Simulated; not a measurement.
System: SmCd.

The calculation's input:

```
crystal:
  lattice:
    - [3.771, 0.0, 0.0]
    - [0.0, 3.771, 0.0]
    - [0.0, 0.0, 7.542]
  atoms:
    - { symbol: Sm, position: [0.5, 0.5, 0.25] }
    - { symbol: Sm, position: [0.5, 0.5, 0.75] }
    - { symbol: Cd, position: [0.0, 0.0, 0.0] }
    - { symbol: Cd, position: [0.0, 0.0, 0.5] }
kpoints:
  mp_grid: { grid: [8, 8, 4] }
scf:
  occupations: { method: fermi_dirac, width: 0.05 }
hamiltonian:
  xc: r2scan
  pseudopotentials: { kind: paw }
output:
  forces: true
  stress: true
  eigenvalues: true
  write_density: true
  write_potential: true
  elf: true
  volumetric_format: npy
```

Run with:

```sh
dft run input.yaml --threads 2 --pin off --max-ram 6144MiB --backend cpu --events-out ev --progress --plain --runs-dir out
```

Space group Pm-3m; computed pressure about 3 GPa in this cell; computed without spin polarisation; no Hubbard U on the f states and no spin–orbit coupling; the program warned that a lower state may break the symmetry.

The calculation used an electronic-structure code, DFT, r2SCAN, PAW with the program's default frozen-core files, scalar-relativistic.

Question: What will maps of the valence pseudo-density show?

Answer: Sm–Cd (3.27 Å): the density is about 0.14 e/Å³ at the midpoint.

Question: Metal or insulator at this level of theory?

Answer: It has no gap at the Fermi level at this level of theory.

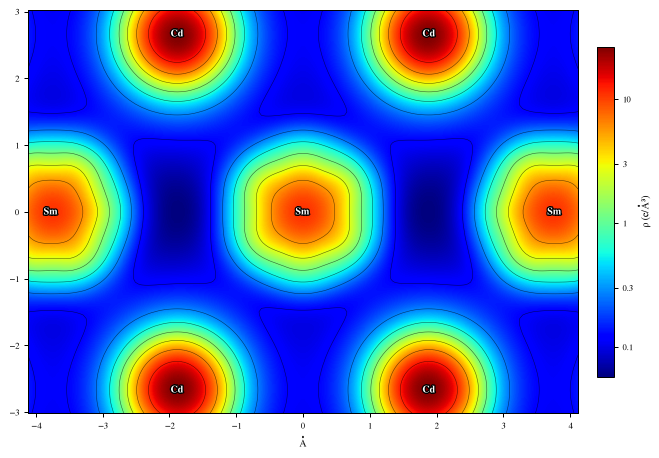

Computed valence pseudo-density on the (11̄0) plane of the calculation cell. 

Run time: the run behind this (4 atoms in its input) took 2.2 min (wall time) on 2 threads of Arm Neoverse V1, with a peak memory of 0.7 GiB. The host was shared with other jobs. The program was a development build.
